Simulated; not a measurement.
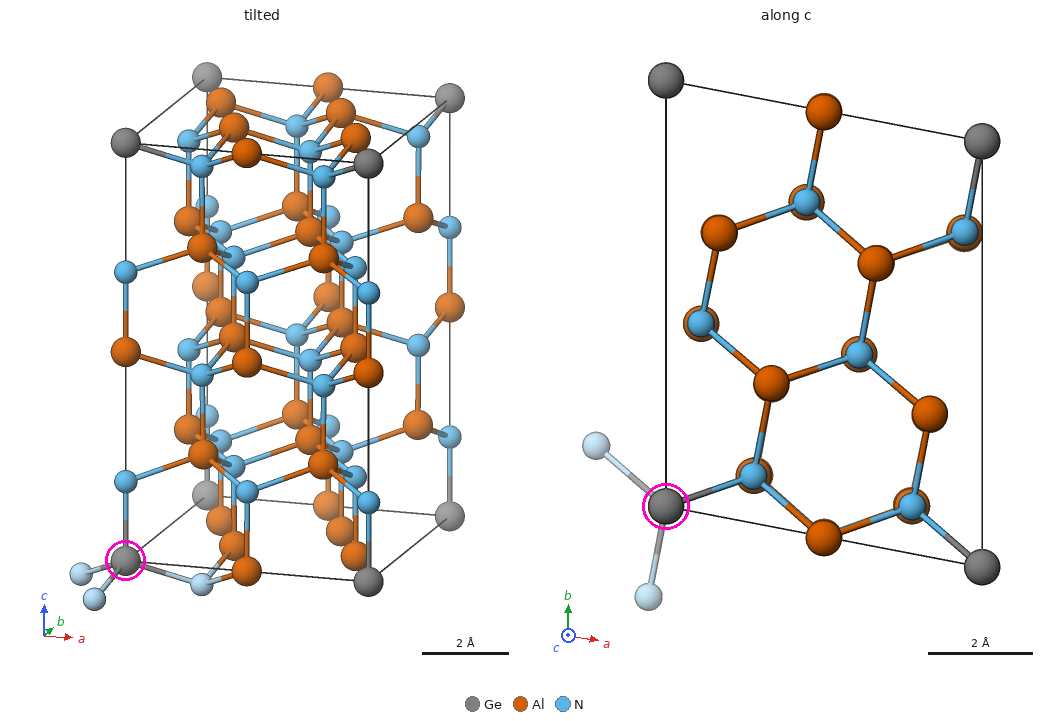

Structure drawing (ball-and-stick), viewed slightly off an axis and along the c axis. Lines trace the edges of the cell (the run's own, in a reduced setting). The neighbours of the ringed atom that lie outside the box are added in fainter colours.

Bond cut-offs: Al–N up to 2.38 Å, Ge–N up to 2.48 Å (cut-off distances).

The composition is Al23GeN24.

Question: Which atoms are bonded to Al?

Answer: Each Al has four N in a tetrahedral arrangement at about 1.9 Å.

Question: Give the element and the coordination of the marked atom.

Answer: It is the only germanium atom in the cell, bonded to four N in a tetrahedral arrangement at about 1.9 Å.

Question: What kind of network do the bonds form?

Answer: The bonds build a three-dimensional framework.

The structure comes from a structure as deposited in the Crystallography Open Database, repeated into a supercell with a point defect put in. The atoms were relaxed in a fixed cell with DFT, PBE, plane-wave PAW, scalar-relativistic.

At this level of theory the cell isn't at rest (compressed, at 6 GPa), so its distances can differ from those at equilibrium, the more so the softer the solid.

The run behind this (48 atoms in its input) took 9 min of wall time on one thread of Arm Neoverse V2, with a peak memory of 1.4 GiB. Launch command: `dft run input.yaml --threads 1 --pin off --max-ram 3072MiB --backend cpu --events-out ev --progress --plain --runs-dir out`. The host was shared, so the time is rough. The program was a development build.
